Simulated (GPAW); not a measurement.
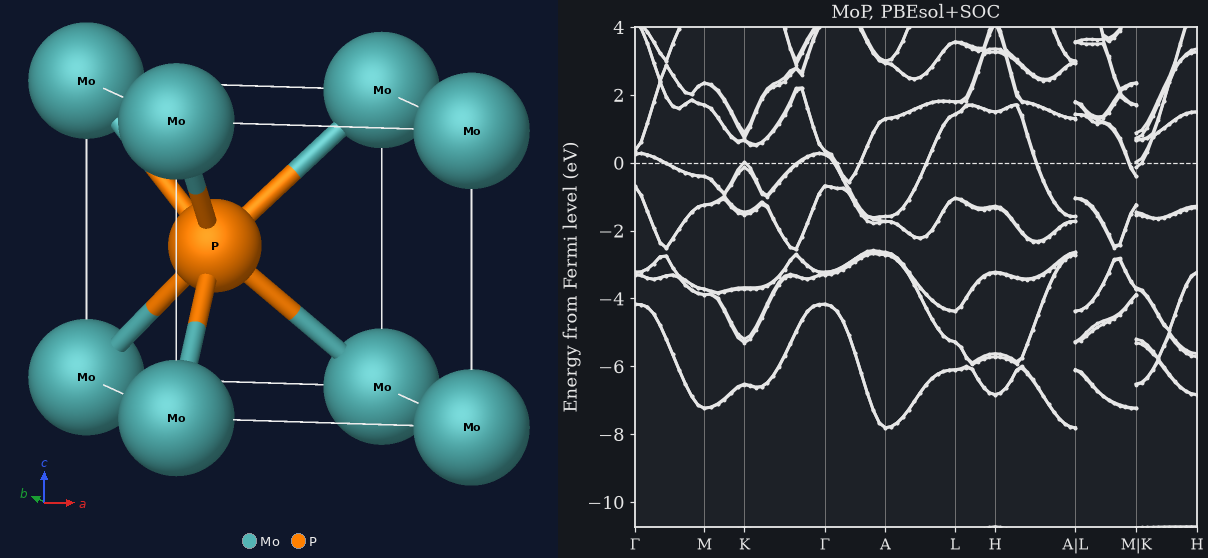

Band structure, beside the structure. Energies are counted from the Fermi level.

The GPAW input:

```python
import numpy as np
from ase import Atoms
from ase.dft.bandgap import bandgap
from ase.io import write
from ase.units import GPa
from gpaw import GPAW, PW, setup_paths
from gpaw.spinorbit import soc_eigenstates

setup_paths.insert(0, '.')

atoms = Atoms(['Mo', 'P'],
              cell=[[3.223, 0.0, 0.0],
                    [-1.6115, 2.7911998764, 0.0],
                    [0.0, 0.0, 3.191]],
              scaled_positions=[[0.0, 0.0, 0.0],
                                [0.3333333333, 0.6666666667, 0.5]],
              pbc=True)

calc = GPAW(mode=PW(600),
            xc='PBEsol',
            kpts={'size': (10, 10, 8), 'gamma': True},
            occupations={'name': 'fermi-dirac', 'width': 0.05},
            nbands=20,
            convergence={'density': 1e-05, 'energy': 1e-05},
            maxiter=150,
            txt='gpaw.txt')
atoms.calc = calc
energy = atoms.get_potential_energy()
forces = atoms.get_forces()
stress = atoms.get_stress()
calc.write('gs.gpw')
write('result.traj', atoms)
print(f'Energy: {energy:.6f} eV')
print('Forces (eV/A):')
print(forces.round(4))
print('Stress (GPa):', (stress / GPa).round(3))
print('Fermi level:', round(calc.get_fermi_level(), 4), 'eV')
print(f'Gap: {bandgap(calc)[0]:.4f} eV, direct: {bandgap(calc, direct=True)[0]:.4f} eV')

path = atoms.cell.bandpath('GMKGALHA,LM,KH', npoints=100, eps=1e-4)
bs_calc = calc.fixed_density(kpts=path, symmetry='off', nbands=30,
                             convergence={'bands': 'CBM+6.0', 'eigenstates': 1e-6}, txt='bands.txt')
bs = bs_calc.band_structure()
bs.write('bs.json')
print(f'Gap on the path: {bandgap(bs_calc)[0]:.4f} eV')

soc = soc_eigenstates(bs_calc, theta=0, phi=0)
np.savetxt('soc_bands.dat', soc.eigenvalues(), fmt='%.4f')
mesh = soc_eigenstates('gs.gpw', theta=0, phi=0)
np.savetxt('soc_mesh.dat', mesh.eigenvalues(), fmt='%.4f')
print('Fermi level with spin-orbit coupling:', round(mesh.fermi_level, 4), 'eV')
```

System: MoP, space group P-6m2 (No. 187), 2 atoms in the cell.

Computed with GPAW: PBEsol, PAW data sets generated in the run's folder for this functional, spin-orbit coupling, no magnetisation, 10×10×8 k mesh, 600 eV cutoff, Fermi-Dirac smearing of 0.05 eV.

> Is there a gap at the Fermi level?

A metal: 4 spinor bands cross the Fermi level along this path (the two partners of a degenerate pair count as two).

> Which levels at A lie nearest to the Fermi level?

At A the nearest levels lie 1.59 eV below and 1.30 eV above the Fermi level.

Spin-orbit coupling was added after a scalar SCF, so levels and gaps hold it while energy, forces, pressure and moments don't. This program's spin-orbit splittings come out too wide for heavy elements. The cell is at −3 GPa in this functional. Bands are joined in order of energy, so crossings between the computed points show as kinks or gaps.

Cost: the PBEsol band structure behind this (2 atoms in its input) took 48 s (wall time) on one thread of Arm Neoverse V1. The host was shared with other jobs.
